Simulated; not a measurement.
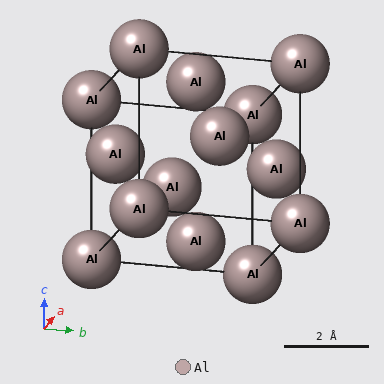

Spheres-only representation of a periodic structure, projected from a general direction. The outline marks the drawn cell (a repeat of the simulation cell).

Characterise what is shown.

The element is aluminium. Strictly the space group is Fmmm (No. 69, within 0.01 Å). It is a distorted form of a face-centred cubic structure, space group Fm-3m (No. 225) within 0.25 Å: face-centred cubic (Cu type). The cell holds four atoms. Around each Al lie twelve Al in a cuboctahedral arrangement at about 2.9 Å.

The initial geometry was a structure as deposited in the Crystallography Open Database. The cell was then strained or its atoms displaced on purpose. It went into a calculation with the program.

The PBE single point behind this took 4.8 s on one thread of Intel Xeon Platinum 8488C (Sapphire Rapids), with a peak memory of 0.48 GiB. The host was shared with other jobs. The program was a development build.
